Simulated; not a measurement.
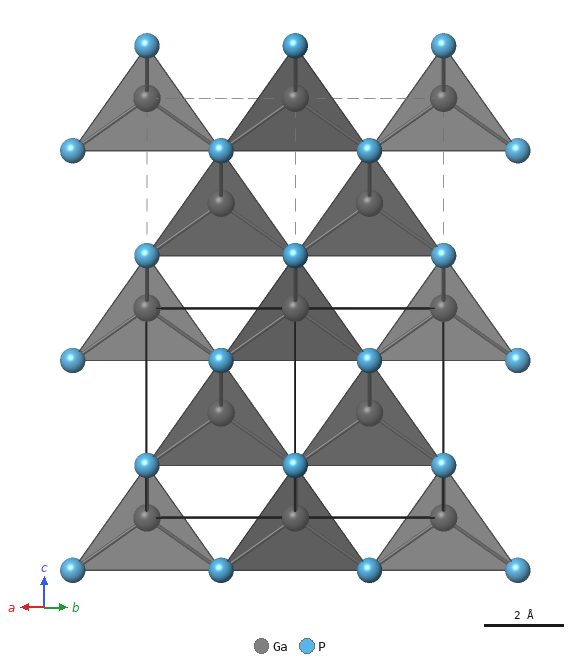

Polyhedral drawing of the structure, looking along [110]. The conventional unit cell (solid box) is repeated to 1×1×2 cells. A few atoms beyond the faces are included.

Cell parameters: a = 5.328 Å, b = 5.328 Å, c = 5.328 Å, α = 90.00°, β = 90.00°, γ = 90.00°.

The composition is GaP.

Q: Which Bravais lattice does it have?

A: Face-centred cubic.

Q: Describe the environment of the Ga atoms.

A: Four P in a tetrahedral arrangement at about 2.3 Å.

Q: Give the coordination environment of P.

A: Each P has four Ga in a tetrahedral arrangement at about 2.3 Å.

Q: Describe the connectivity.

A: The bonds build a three-dimensional framework.

Q: What are the polyhedra, and do they share corners, edges or faces?

A: The polyhedra are GaP4 tetrahedra; they share corners.

The model was built from a structure as deposited in the Crystallography Open Database. The cell was then strained or its atoms displaced on purpose. The program was used for an electronic-structure calculation on it.

Cost: the PBEsol phonon run behind this took 26 s (wall time) on one thread of AMD EPYC 9R45 (Zen 5), with a peak memory of 0.69 GiB. The command was `dft run input.yaml --threads 1 --pin off --max-ram 3072MiB --backend cpu --events-out ev --progress --plain --runs-dir out`. The host was shared, so the time is rough. The program was a development build.
